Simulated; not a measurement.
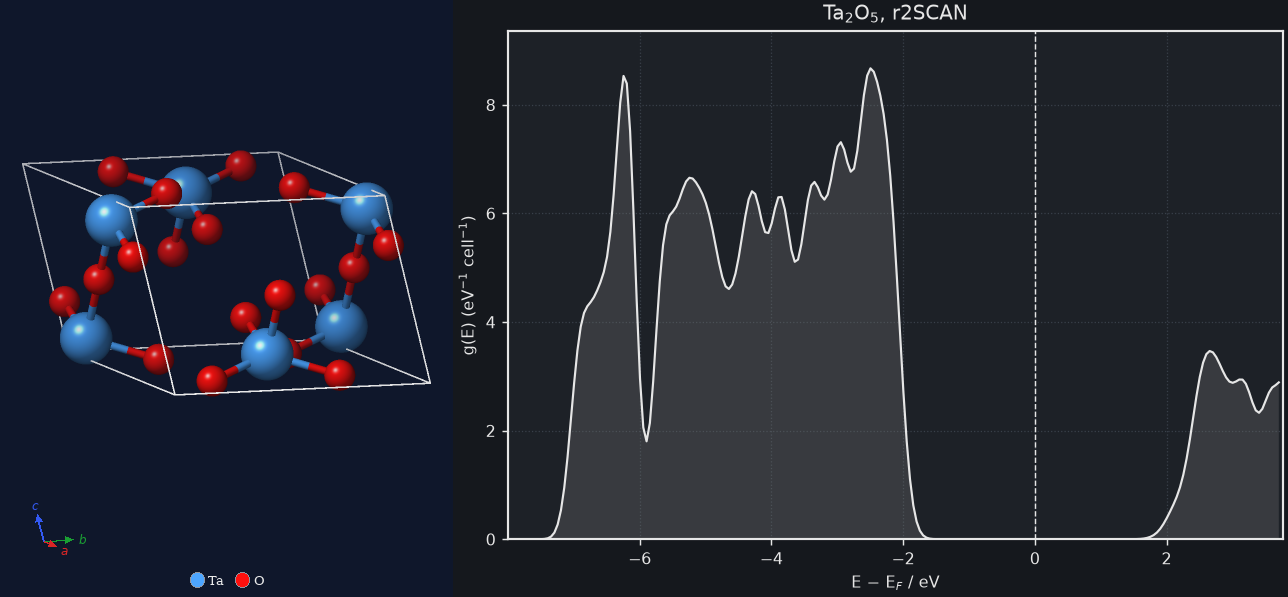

Density of states, beside the structure. Energies are counted from the Fermi level, put mid-gap where there is a gap. The curve is built from the levels of the k mesh with Gaussians 0.3 eV wide, which also blur the band edges.

The input:

```
crystal:
  lattice:
    - [4.2151102277, -3.3839793926, 0.1954622032]
    - [4.2151102277, 3.3839793926, 0.1954622032]
    - [-3.78386623, 0.0, 4.1166874477]
  atoms:
    - { symbol: Ta, position: [0.2357453977, 0.2046033913, 0.1209788694] }
    - { symbol: Ta, position: [0.7953966087, 0.7642546023, 0.8790211306] }
    - { symbol: O, position: [0.5155724286, 0.4844275714, 0.5] }
    - { symbol: O, position: [0.5155703894, 0.9844278767, 0.9999987961] }
    - { symbol: O, position: [0.9265983821, 0.8954573298, 0.7139968193] }
    - { symbol: O, position: [0.1045426702, 0.0734016179, 0.2860031807] }
    - { symbol: O, position: [0.0155721233, 0.4844296106, 1.2039e-06] }
kpoints:
  mp_grid: { grid: [6, 6, 6] }
  band_path:
    path:
      - [0.0, 0.0, 0.0]
      - [0.0, 0.0, 0.5]
      - [-0.2585298552, 0.2585298552, 0.5]
      - [-0.7414701448, -0.2585298552, 0.5]
      - [-0.5, -0.5, 0.5]
      - [-0.5, 0.5, 0.0]
      - [-0.5, 0.0, 0.5]
      - [-0.5, 0.0, 0.0]
    npoints: 1
hamiltonian:
  xc: r2scan
scf:
  occupations: { method: fixed }
  n_extra_bands: 5
output:
  forces: true
  stress: true
  eigenvalues: true
```

Command:
```bash
dft run input.yaml --threads 4 --pin off --max-ram 6451MiB --backend cpu --events-out ev --progress --plain --runs-dir out
```

**Metal or insulator, going by the density of states?**

There is a gap; over the k points computed it is 3.69 eV (indirect; the smallest direct gap is 3.84 eV).

**How wide is the upper valence band?**

The upper group of valence states starts about 5.3 eV under the valence-band top (which lies at −1.8 eV on this axis), with a gap beneath it; it holds about 30 electrons a cell.

Spin-orbit coupling is left out, which matters for Ta.

Run time: the r2SCAN single point behind this (7 atoms in its input) took 5.4 s of wall time on 4 threads of Intel Xeon 6975P-C (Granite Rapids), with a peak memory of 0.9 GiB. The host was shared, and the program was a development build.
